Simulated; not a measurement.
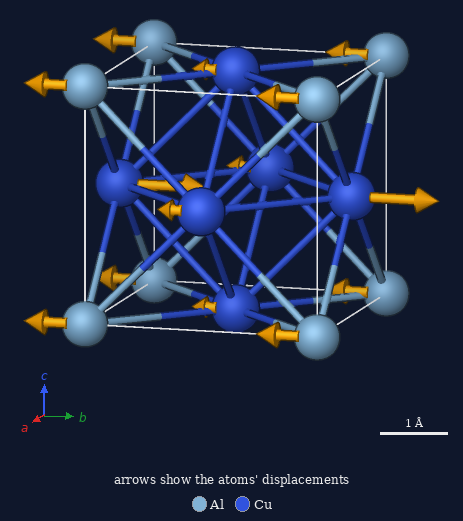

Normal modes of a crystal of AlCu3, space group Pm-3m (No. 221), at the zone centre. The optical levels lie at 166 (×3), 200 (×3), 304 (×3) cm⁻¹. One mode is drawn. Displacements are drawn as orange arrows; their common scale and sign are arbitrary. The picture is a ball-and-stick view of the cell of the calculation, seen slightly off an axis.

These are results of an electronic-structure code, DFT r2SCAN, scalar-relativistic, plane waves, PAW, not measurements. (plane-wave cutoff 500 eV; k-point mesh 14 × 14 × 14; occupations gaussian; smearing width 0.15 eV; no spin polarisation)

> Which of these frequencies is the drawn mode's?

The level at 200 cm⁻¹. This is the T₁u mode (triply degenerate; one member of the set is drawn), optical level 2 of 3, counted from below, infrared-active by symmetry. All motion is along b; the kinetic energy is shared as Cu 88 %, Al 12 %. The crystal is a metal, so free carriers screen the infrared response.

Run time: the r2SCAN phonon run behind this took 2.4 min of wall time on 2 threads of virtual AMD Turin (Zen 5), with a peak memory of 1.6 GiB. The host was shared, and the program was a development build.
